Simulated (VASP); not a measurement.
## BN: 7 runs along one coordinate

System: BN (2 atoms in the cell).
Method: Kohn-Sham DFT of a periodic cell, PBE, VASP PAW PBE potentials, recommended, no spin polarisation (VASP 6.6.1).

The 7 runs differ only in the geometry, by an even scaling of the cell at fixed fractional positions. The structure derives from a Materials Project entry.

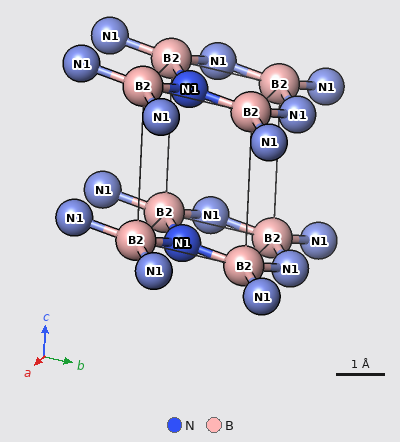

Figure 1. The structure of run 4 (ball-and-stick view of the cell of the calculation, seen slightly off an axis; neighbours outside the cell are drawn fainter; atoms are numbered from 1 in the order of the input).

## INCAR of run 4
```
SYSTEM = BN
ALGO = Normal
EDIFF = 1E-7
ENCUT = 520
GGA = PE
ISIF = 2
ISMEAR = -1
LASPH = .TRUE.
LCHARG = .FALSE.
LREAL = .FALSE.
LWAVE = .FALSE.
NBANDS = 11
NELM = 60
PREC = Accurate
SIGMA = 0.05
```

## KPOINTS of run 4
```
k-points
0
G
  13 13 9
  0 0 0
```

## POSCAR of run 4
```
BN
1.0
    2.5080409239      0.0000000000      0.0000000000
   -1.2467107647      2.1762310413      0.0000000000
   -0.6306650796     -1.0881155206      3.0225400000
N B
1 1
Direct
    0.6685060000      0.3323850000      0.9849990000
    0.9796430000      0.9834990000      0.0018060000
```

Command:
```bash
cat potpaw_PBE.64/N/POTCAR potpaw_PBE.64/B/POTCAR > POTCAR
mpirun -np 1 vasp_std > vasp.out
```

Lattice vectors (Å) and fractional positions of run 4:
```
   2.508041    0.000000    0.000000
  -1.246711    2.176231    0.000000
  -0.630665   -1.088116    3.022540
N   0.668506  0.332385  0.984999
B   0.979643  0.983499  0.001806
```

Run 6 has the same physical settings and fractional positions; its lattice vectors (Å) are:
```
   2.541045    0.000000    0.000000
  -1.263117    2.204869    0.000000
  -0.638964   -1.102434    3.062315
```

## Results, with one run withheld

| run | volume per atom (Å³) | free energy per atom, from the lowest run given (meV) | pressure (GPa) | gap on the mesh (eV) |
| --- | --- | --- | --- | --- |
| 1 | 7.754 | 46.71 | 24.00 | 2.80 |
| 2 | 7.919 | 25.42 | 17.10 | 2.81 |
| 3 | 8.084 | 10.92 | 10.80 | 2.83 |
| 4 | 8.249 | 2.62 | 5.04 | 2.84 |
| 5 | 8.414 | 0.00 | −0.21 | 2.85 |
| 6 | 8.579 | ? | ? | ? |
| 7 | 8.744 | 9.85 | −9.41 | 2.86 |

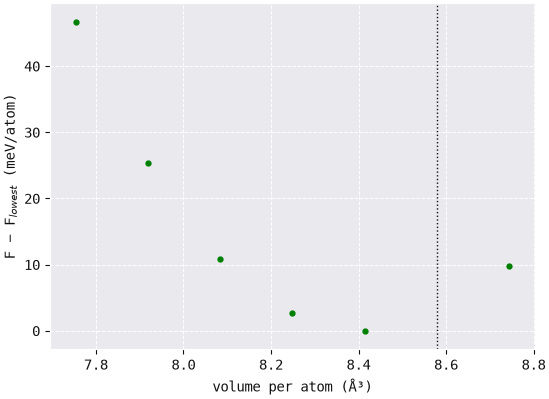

Figure 2. Free energy per atom of the runs given; the dotted line marks run 6.

What should run 6 give?

A cubic polynomial in V^(−2/3) (the Birch–Murnaghan form), fitted to the 6 runs given, misses them by under 0.01 meV per atom. With x = V^(−2/3) − 0.24625 Å⁻², it reads F = 5.2126 + 2316.6 x + 2.5619e+05 x² − 2.3452e+05 x³ (meV per atom). At run 6 it gives 2.55 meV per atom, and the run itself gives 2.55. The slope of the fit gives a pressure −dF/dV of −4.85 GPa there, and the run prints −5.02 GPa. The two needn't agree exactly: the fit is approximate, and the printed stress carries an error of its own. The fit has its minimum at 8.413 Å³ per atom, where V d²F/dV² gives 257 GPa. Cell shape and fractional positions are held, so this is the stiffness under even scaling; the relaxed bulk modulus wasn't computed and can be far lower in a crystal of layers, chains or molecules like this one. The gap on the mesh goes, without turning, from 2.80 eV in run 1 to 2.86 eV in run 7; run 6 has 2.85 eV. These are gaps of this functional on this mesh, which can miss the band edges; they aren't the measured gap.

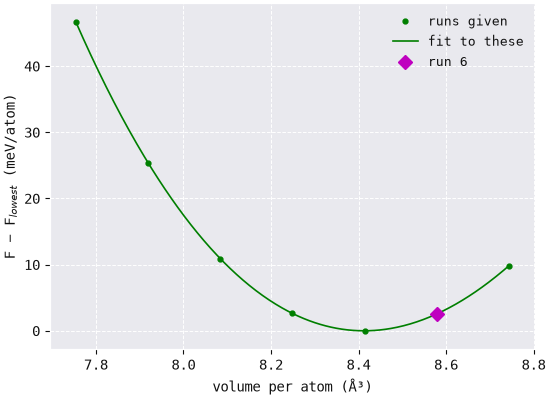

Figure 3. The fit and the withheld run.

## OSZICAR and lines of OUTCAR (run 6)
```
N       E                     dE             d eps       ncg     rms          rms(c)
DAV:   1     0.125363822370E+02    0.12536E+02   -0.46551E+03 17070   0.688E+02
DAV:   2    -0.182902839522E+02   -0.30827E+02   -0.29747E+02 19807   0.160E+02
DAV:   3    -0.190104046666E+02   -0.72012E+00   -0.71910E+00 20397   0.223E+01
DAV:   4    -0.190122651903E+02   -0.18605E-02   -0.18605E-02 18292   0.126E+00
DAV:   5    -0.190122715139E+02   -0.63236E-05   -0.63235E-05 20486   0.657E-02    0.772E+00
DAV:   6    -0.175564092806E+02    0.14559E+01   -0.52367E+00 19328   0.125E+01    0.349E+00
DAV:   7    -0.174386911891E+02    0.11772E+00   -0.19045E-01 20007   0.345E+00    0.216E+00
DAV:   8    -0.174068876445E+02    0.31804E-01   -0.93649E-02 20180   0.195E+00    0.241E-01
DAV:   9    -0.174069960878E+02   -0.10844E-03   -0.26174E-03 18038   0.414E-01    0.130E-01
DAV:  10    -0.174072492715E+02   -0.25318E-03   -0.41288E-04 19045   0.156E-01    0.232E-02
DAV:  11    -0.174072641762E+02   -0.14905E-04   -0.26002E-05 19137   0.373E-02    0.186E-02
DAV:  12    -0.174072659968E+02   -0.18206E-05   -0.58322E-06 18470   0.165E-02    0.127E-03
DAV:  13    -0.174072661287E+02   -0.13188E-06   -0.29207E-07 19324   0.453E-03    0.430E-04
DAV:  14    -0.174072661467E+02   -0.18023E-07   -0.18874E-08 10088   0.102E-03
   1 F= -.17407266E+02 E0= -.17407266E+02  d E =-.118471E-10
[... from OUTCAR:]
  free energy    TOTEN  =       -17.40726615 eV
  energy without entropy =      -17.40726615  energy(sigma->0) =      -17.40726615
 E-fermi :   4.1488     XC(G=0): -10.5122     alpha+bet :-11.5331
  free  energy   TOTEN  =       -17.4072661467 eV
  energy  without entropy=      -17.4072661467  energy(sigma->0) =      -17.40726615
```

Wall-clock times with 2 atoms in the input: PBE single point, 70 s; PBE equation of state (6 runs), 62 s to 1.7 min each. They ran on one MPI rank of Intel Xeon Platinum 8488C (Sapphire Rapids). The times give a sense of scale, and aren't a controlled comparison. The hosts were shared, so the times are rough.
